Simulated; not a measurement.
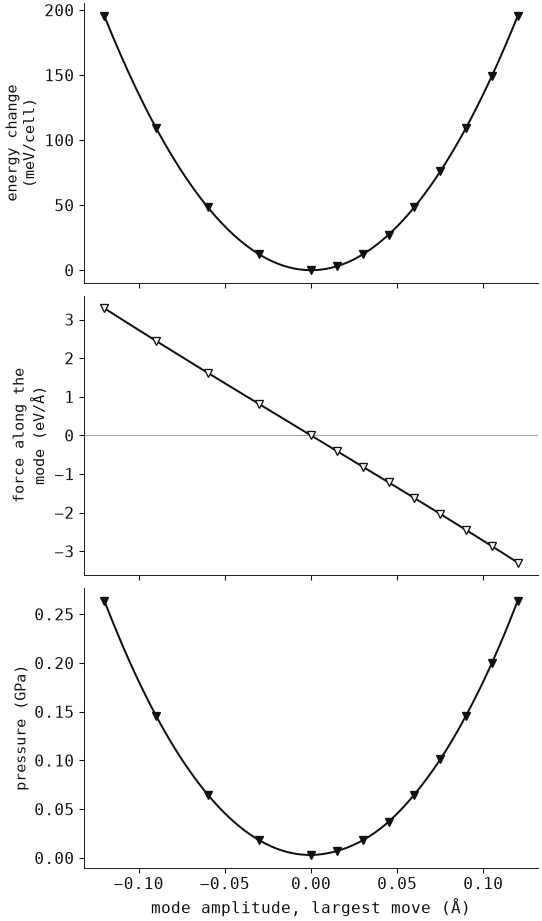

The picture above shows the energy change, force along the mode and pressure against mode amplitude for TaSi₂, space group P6_422 (No. 181).

Cell as given: a = 4.761 Å, b = 4.761 Å, c = 6.556 Å, α = 90.00°, β = 90.00°, γ = 120.00°; 9 atoms.

Method: a normal mode of the cell frozen into a crystal at growing amplitude, by plane-wave density functional theory with PAW datasets, free energies less that of the undisturbed cell, pressure positive in compression; scalar-relativistic. Level: PBEsol, no spin polarisation.

```
       setting                   value
   wave cutoff                  420 eV
        k mesh                 12×12×6
   occupations                Gaussian
smearing width                 0.15 eV
       k shift  (0, 0, 0) (mesh steps)
         start                 relaxed
```

The points at mode amplitude −0.09, −0.03, 0.06 and 0.12 follow from computed ones by symmetry.

The numbers behind the figure:

```json
{"mode amplitude, largest move (Å)": "-0.120", "energy change (meV/cell)": "195.6", "force along the mode (eV/Å)": "3.29", "pressure (GPa)": "0.264"}
{"mode amplitude, largest move (Å)": "-0.090", "energy change (meV/cell)": "109.5", "force along the mode (eV/Å)": "2.45", "pressure (GPa)": "0.146"}
{"mode amplitude, largest move (Å)": "-0.060", "energy change (meV/cell)": "48.5", "force along the mode (eV/Å)": "1.62", "pressure (GPa)": "0.065"}
{"mode amplitude, largest move (Å)": "-0.030", "energy change (meV/cell)": "12.1", "force along the mode (eV/Å)": "0.81", "pressure (GPa)": "0.018"}
{"mode amplitude, largest move (Å)": "0.000", "energy change (meV/cell)": "0.0", "force along the mode (eV/Å)": "0.00", "pressure (GPa)": "0.003"}
{"mode amplitude, largest move (Å)": "0.015", "energy change (meV/cell)": "3.0", "force along the mode (eV/Å)": "-0.40", "pressure (GPa)": "0.007"}
{"mode amplitude, largest move (Å)": "0.030", "energy change (meV/cell)": "12.1", "force along the mode (eV/Å)": "-0.81", "pressure (GPa)": "0.018"}
{"mode amplitude, largest move (Å)": "0.045", "energy change (meV/cell)": "27.3", "force along the mode (eV/Å)": "-1.21", "pressure (GPa)": "0.037"}
{"mode amplitude, largest move (Å)": "0.060", "energy change (meV/cell)": "48.5", "force along the mode (eV/Å)": "-1.62", "pressure (GPa)": "0.065"}
{"mode amplitude, largest move (Å)": "0.075", "energy change (meV/cell)": "75.9", "force along the mode (eV/Å)": "-2.03", "pressure (GPa)": "0.101"}
{"mode amplitude, largest move (Å)": "0.090", "energy change (meV/cell)": "109.5", "force along the mode (eV/Å)": "-2.45", "pressure (GPa)": "0.146"}
{"mode amplitude, largest move (Å)": "0.105", "energy change (meV/cell)": "149.4", "force along the mode (eV/Å)": "-2.87", "pressure (GPa)": "0.200"}
{"mode amplitude, largest move (Å)": "0.120", "energy change (meV/cell)": "195.6", "force along the mode (eV/Å)": "-3.29", "pressure (GPa)": "0.264"}
```

Run times: 9 of the runs behind this (PBEsol single point; inputs of 9 atoms) took 18 to 60 s of wall time each (median 18 s), on 2 threads of AMD EPYC (Zen 3) or Arm Neoverse V2. Launch command: `dft run input.yaml --threads 2 --pin off --max-ram 5120MiB --backend cpu --events-out ev --progress --plain --runs-dir out`. The hosts were shared, and the program was a development build.
